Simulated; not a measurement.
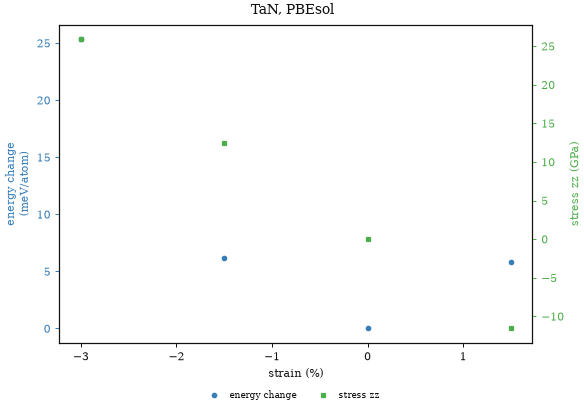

Calculation: energy, stress and cell of a relaxed crystal along a series of strains, atoms and what the cell freedom names relaxed within the symmetry; stress is positive in compression; plane waves with PAW datasets, Γ-centred k mesh; energies extrapolated to zero smearing. Level: PBEsol, no spin polarisation.

```csv
setting,value
wave cutoff,420 eV
k mesh,18×18×14
occupations,Gaussian
smearing width,0.1 eV
strain kind,uniaxial along c
cell freedom,"lengths a and b free, angles held"
```

Cell as given: a = 2.924 Å, b = 2.924 Å, c = 2.871 Å, α = 90.00°, β = 90.00°, γ = 120.00°; 2 atoms.

**Figure.** Energy change and stress zz against strain for TaN, space group P-6m2 (No. 187).

The energy rises on both sides of the starting structure, which is therefore the lowest of these points. The energy change is 25.34 meV/atom at strain −3.0 % and 5.82 meV/atom at 1.5 %; the lowest computed point is at strain 0.0 % (0.00 meV/atom), and no other minimum shows among the points. The stress zz falls from 25.90 GPa at strain −3.0 % to −11.58 GPa at 1.5 %, and changes sign near 0.0 %. The solid is metallic at every point.

Wall times with 2 atoms in the input: PBEsol single point, 17 s; PBEsol cell relaxation (3 runs), 2.7 to 4 min each. They ran on one thread (processor not recorded). The times give a sense of scale, and aren't a controlled comparison. The program was a development build.
